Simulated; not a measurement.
System: zincblende ZnS, space group F-43m, 2 atoms in the primitive cell. The cell is scaled uniformly. Computed with an electronic-structure code: PBEsol, built-in PAW set, no spin polarisation, no spin-orbit coupling, 9×9×9 k mesh, 420 eV cutoff.

At −2.2 GPa the lowest conduction level lies 1.96 eV (Γ) above the valence top at Γ.

### How does this level move from −5.7 GPa to 2.8 GPa?

Γ rises by 0.51 eV. A straight line through the points has a slope of +60 at Γ (meV per GPa).

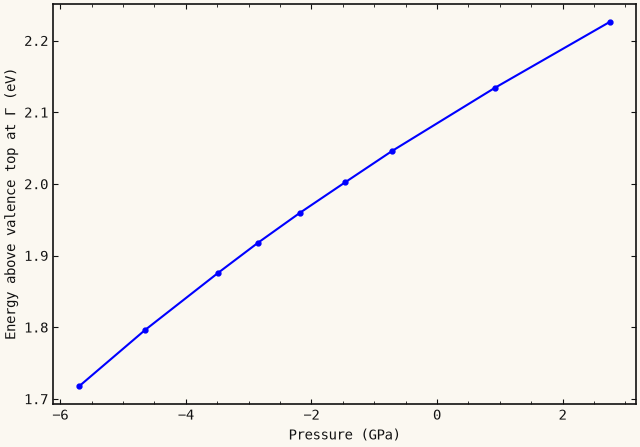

Lowest conduction level at Γ, counted from the valence-band top at Γ.

| pressure | Γ (eV) | volume (Å³/atom) |
| --- | --- | --- |
| −5.7 GPa | 1.72 | 20.97 |
| −4.7 GPa | 1.80 | 20.58 |
| −3.5 GPa | 1.88 | 20.18 |
| −2.8 GPa | 1.92 | 19.98 |
| −2.2 GPa | 1.96 | 19.78 |
| −1.5 GPa | 2.00 | 19.59 |
| −0.7 GPa | 2.05 | 19.39 |
| 0.9 GPa | 2.13 | 18.99 |
| 2.8 GPa | 2.23 | 18.60 |

The PAW data sets were made with another functional. LDA, GGA and most meta-GGA functionals understate gaps.

Timing: 9 timed runs behind this (inputs of 2 atoms) took 2.7 to 23 s of wall time each (median 3.2 s), on one thread of Intel Xeon Platinum 8375C (Ice Lake). The hosts were shared, and the program was a development build.
